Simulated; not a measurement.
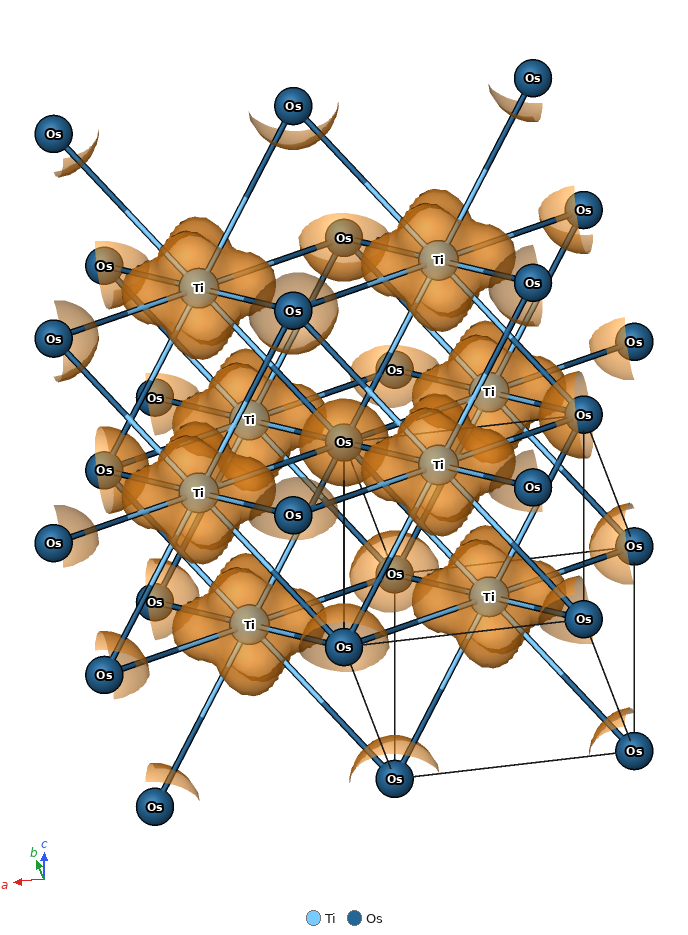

Figure 1: TiOs. Density of the Kohn–Sham states from −0.25 to +0.25 eV about the Fermi level (the states at the Fermi level), scaled to one electron a cell: orange surface at 0.06 1/Å³, in the conventional cell, repeated, seen at an oblique angle.

Space group Pm-3m. Spin-orbit coupling, left out here, splits and shifts the levels of such heavy elements, by tenths of an eV up to several eV.

Computed with DFT r2SCAN, scalar-relativistic, plane waves, PAW.

The plotted fields are those of the smooth pseudo-waves, so they aren't physical inside the PAW spheres.

```
Ti Os
1.0
     3.08000    0.00000    0.00000
     0.00000    3.08000    0.00000
     0.00000    0.00000    3.08000
Ti Os
1 1
Cartesian
  1.5400 1.5400 1.5400
  0.0000 0.0000 0.0000
```

Q: What is the character of these states?

A: Löwdin projections on the PAW files' atomic orbitals give Ti 3d (60 %) and Os 5d (25 %). In space (atomic cells sized by Bader volumes) the density divides as Os about 55 % and Ti about 45 %. The two measures disagree here: the projection uses a minimal set of atomic orbitals, while the spatial cells share out diffuse density by volume.

Cost of the run: 8.8 s on 1 thread of Arm Neoverse N1, with other jobs on the host, peak memory 0.4 GiB.
